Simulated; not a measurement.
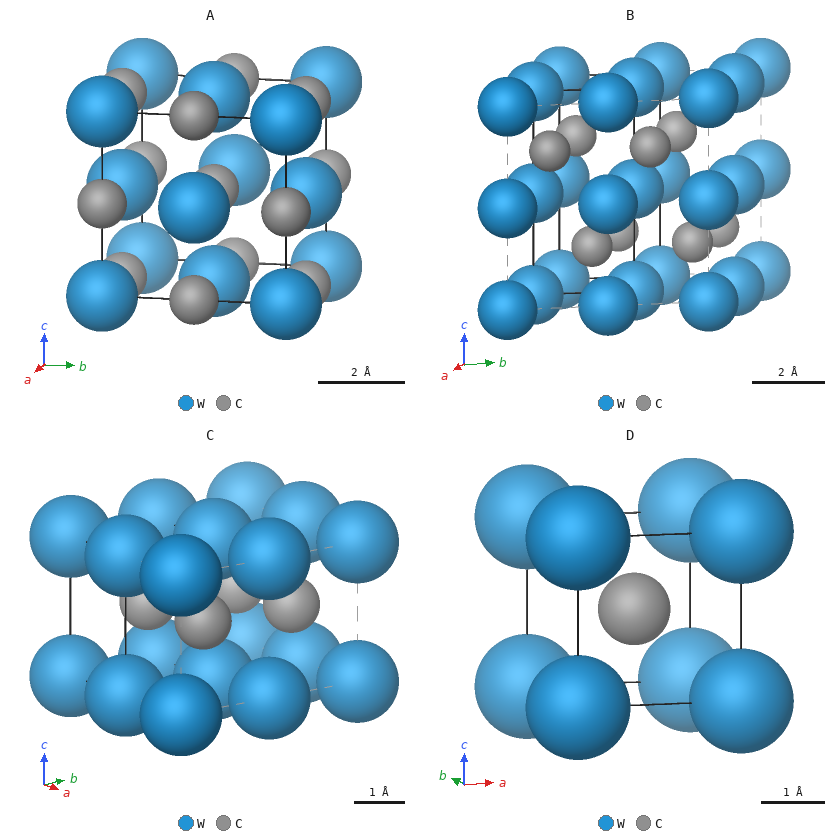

Four structures of WC, each relaxed to rest (conventional cells in solid outline, small ones repeated, each panel with its own scale). Method: DFT PBE, scalar-relativistic, plane waves, PAW, without spin polarisation.

Question: Name the structure in each panel.

Answer: A: rock salt (NaCl type), Fm-3m; B: nickel arsenide (NiAs) type, P6_3/mmc; C: tungsten carbide (WC) type, P-6m2; D: caesium chloride (CsCl, B2) type, Pm-3m.

Question: Which of these is lowest in energy, and how far above it do the others lie?

Answer: C, then B (+206 meV/atom), A (+450 meV/atom) and D (+908 meV/atom), energies at zero smearing.

Question: Collect the results in a table.

Answer:
| panel | structure | E − E(lowest) (meV/atom) | volume (Å³/atom) | gap (eV) |
| --- | --- | --- | --- | --- |
| C | P-6m2 | 0 | 10.5 | metal |
| B | P6_3/mmc | 206 | 10.6 | metal |
| A | Fm-3m | 450 | 10.5 | metal |
| D | Pm-3m | 908 | 10.1 | metal |

Some of these may be structure types tried for this composition rather than known phases, and the most stable form need not be among them. Gaps are taken on the k-mesh, the band path or extra points of each run.

Wall time of the runs: PBE single point (12 atoms), 3.8 s on 4 threads; PBE cell relaxation (3 runs, 2 to 4 atoms), 12 to 26 s each on one thread. They ran on various Arm Neoverse and Intel Xeon processors. The times give a sense of scale, and aren't a controlled comparison. The hosts were shared, so the times are rough. The program was a development build.
